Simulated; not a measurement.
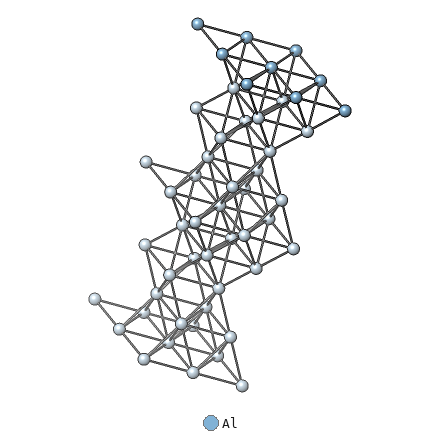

The system is H on an Al(001) slab cut from the P6_3/mmc phase, its upper half relaxed before the scan (36 atoms of substrate and one adsorbate in a 2 × 2 cell); the picture shows it without the atoms that are moved over the map. H is moved over the surface cell at a fixed height above a rigid substrate; the origin of the map has the adsorbate above Al33; the height is held at 3.10 Å. Places are given modulo a cell vector. The map is drawn in real space over the plane of the surface. The grid has 6 × 6 points; 10 points were computed and 26 follow by symmetry. Places are given in fractions of the 1 × 1 surface cell. Energies are in meV, from the lowest grid point. The runs have no spin polarisation, so an open-shell adsorbate far from the surface lies too high. At a fixed height the lowest place need not be the adsorption site. Level of theory: DFT PBE+D3(BJ), scalar-relativistic, plane waves, PAW. Settings: cutoff 420 eV, k-mesh 6×6×1, gaussian smearing 0.1 eV, no spin polarisation.

Range: position of H37 along the first surface vector from 0.000 to 0.833; position of H37 along the second surface vector from 0.000 to 0.833.

Q: What will the energy surface look like?

A: The lowest grid point is at the top site over a surface Al atom, (0/6, 0/6) of the cell vectors. It is the only kind of minimum in the scanned range. The highest grid point, a threefold hollow over a second-layer Al atom, (4/6, 2/6) of the cell vectors, lies 74 meV above the lowest. On the interpolated surface the easiest way out of the lowest well to its copy in the next cell or period passes a barrier of about 64 meV. At the lowest point the adsorbate has 1 Al at 3.10 Å as nearest neighbours, at the highest 3 Al at 3.50 Å.

```tsv
second ↓, first →	0/6	1/6	2/6	3/6	4/6	5/6
5/6	16	39	63	63	39	16
4/6	47	63	70	63	47	40
3/6	64	63	63	64	65	65
2/6	47	39	47	65	74	65
1/6	16	16	40	65	65	40
0/6	0	16	47	64	47	16
```

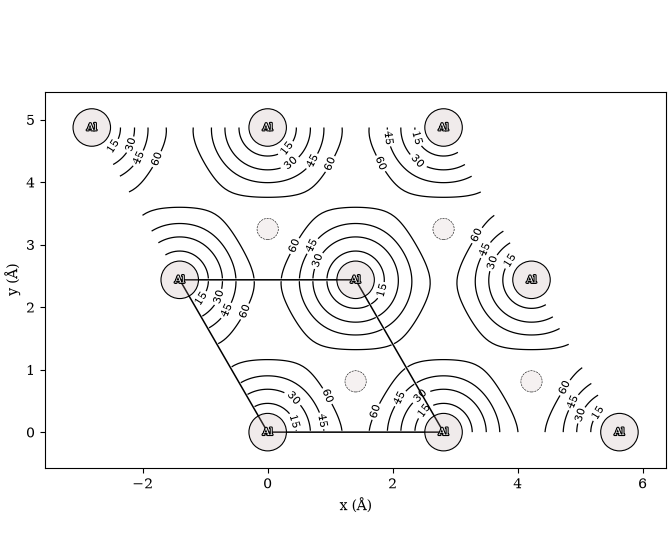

The picture shows contour lines labelled in meV, labelled circles for the atoms of the top layer and small ones for the second layer, the outline of one cell of the 2 × 2 shown. Between grid points the surface is interpolated.

Each point was launched as `dft run input.yaml --threads 2 --pin off --max-ram 6144MiB --backend cpu --events-out ev --progress --plain --runs-dir out`. The whole map (10 points run) took 12 min on 2 threads of Intel(R) Xeon(R) Platinum 8259CL CPU @ 2.50GHz (Skylake/Cascade Lake), with other jobs on the host.

PAW datasets: the set soft_1.
